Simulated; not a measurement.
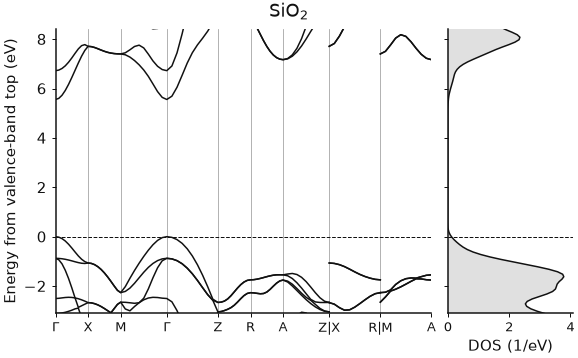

Band structure and density of states. Energies are counted from the top of the valence band. The DOS curve is built from the levels of the k mesh with Gaussians 0.55 eV wide, which also blur the band edges; ripples of that width can come from the mesh.

> Which Bravais lattice do the labels of the path belong to?

A primitive tetragonal lattice: the path Γ–X–M–Γ–Z–R–A–Z|X–R|M–A runs through the special points of its Brillouin zone.

Structure: rutile-type SiO2, space group P4_2/mnm, 6 atoms in the cell, relaxed with r2SCAN; a = 4.185 Å, c = 2.669 Å (tetragonal axes).

PBE, built-in PAW set, no spin polarisation, no spin-orbit coupling, 6×6×10 k mesh, 420 eV cutoff, Fermi-Dirac smearing of 0.02 eV.

> What does the band structure say about the gap?

The bands leave a gap. The gap along this path is 5.56 eV and direct: both edges lie at Γ.

> How many bands meet at the valence-band top?

The top valence level at Γ is a single band, not degenerate (spin aside).

LDA, GGA and most meta-GGA functionals understate gaps. The cell is at 10 GPa in this functional. The usual form of SiO2 is α-quartz.

The PBE band structure behind this (6 atoms in its input) needed 2.3 s (wall time) on 2 threads of AMD EPYC 7R13 (Zen 3), with a peak memory of 0.44 GiB. Launch command: `dft run input.yaml --threads 2 --pin off --max-ram 18432MiB --backend cpu --events-out ev --progress --plain --runs-dir out`. The host was shared, so the time is rough. The program was a development build.
